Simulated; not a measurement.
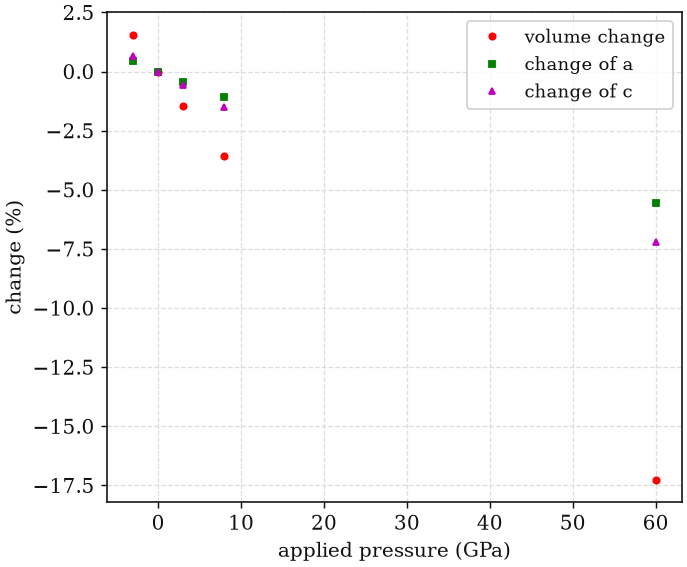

The figure shows the volume change, change of a and change of c against applied pressure for Ni₂Ge, space group P6_3/mmc (No. 194).

Starting cell:
```
CELL_PARAMETERS angstrom
3.97200 0.00000 0.00000
-1.98600 3.43980 0.00000
0.00000 0.00000 5.01410
ATOMIC_POSITIONS crystal
Ni 0.66667 0.33333 0.25000
Ni 0.33333 0.66667 0.75000
Ni 0.00000 0.00000 0.00000
Ni 0.00000 0.00000 0.50000
Ge 0.66667 0.33333 0.75000
Ge 0.33333 0.66667 0.25000
```

Calculation: volume, enthalpy and cell of a crystal along a series of hydrostatic pressures at zero temperature, keeping its symmetry; changes are against the given cell; the k mesh follows the cell and the gap; plane waves with PAW datasets, Γ-centred k mesh. Level: PBEsol, no spin polarisation.

- wave cutoff: 420 eV
- occupations: Gaussian
- k mesh at zero pressure: 12×12×8
- smearing width at zero pressure: 0.1 eV

The change of b equals the change of a.

The points at applied pressure 15 GPa and 30 GPa are left out of the plot. What values does the calculation give there?

```tsv
applied pressure (GPa)	volume change (%)	change of a (%)	change of c (%)
15	-6.19	-1.87	-2.58
30	-10.74	-3.33	-4.48
```

Note: no spin polarisation, a magnetic state may lie lower.

Cost: 7 timed runs behind this (inputs of 6 atoms) needed 45 s to 2.5 min of wall time each (median 1.7 min), on 1 to 2 threads of Arm Neoverse V2 or Intel Xeon Platinum 8259CL (Skylake/Cascade Lake). For example: PBEsol cell relaxation, 45 s on 2 threads. The hosts were shared with other jobs. The program was a development build.
